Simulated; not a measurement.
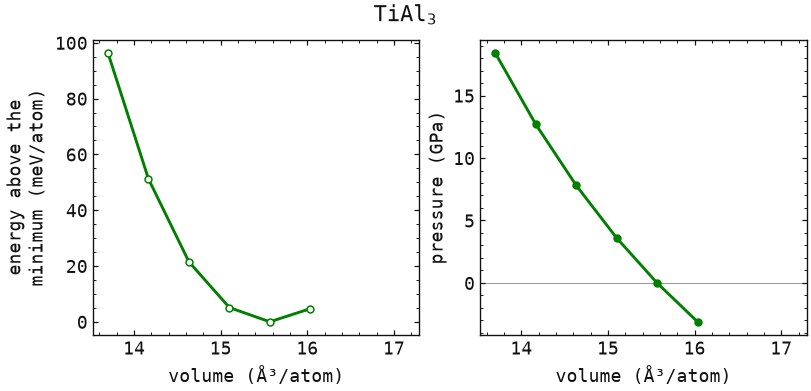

The figure shows the energy above the minimum and pressure against volume for TiAl₃, space group I4/mmm (No. 139).

Cell as given: a = 5.057 Å, b = 5.057 Å, c = 5.057 Å, α = 135.67°, β = 135.67°, γ = 64.49°; 4 atoms.

Method: third-order Birch-Murnaghan fit to density functional energies at scaled volumes of the given relaxed cell, shape and atoms relaxed at each volume; energies count from the fitted minimum; plane waves with PAW datasets, Γ-centred k mesh. Level: PBEsol, no spin polarisation.

- wave cutoff: 420 eV
- k mesh: 16×16×16
- occupations: Gaussian
- smearing width: 0.1 eV

The points at volume 16.501 Å³/atom and 17.123 Å³/atom are left out of the plot. What values does the calculation give there?

```tsv
volume (Å³/atom)	energy above the minimum (meV/atom)	pressure (GPa)
16.501	17.7	-5.77
17.123	46.2	-8.74
```

Time and hardware: 8 of the runs behind this (inputs of 4 atoms) took 49 to 98 s of wall time each (median 63 s), on one thread of AMD EPYC 7R43 (Zen 3) or Intel Xeon Platinum 8488C (Sapphire Rapids). The hosts were shared with other jobs. The program was a development build.
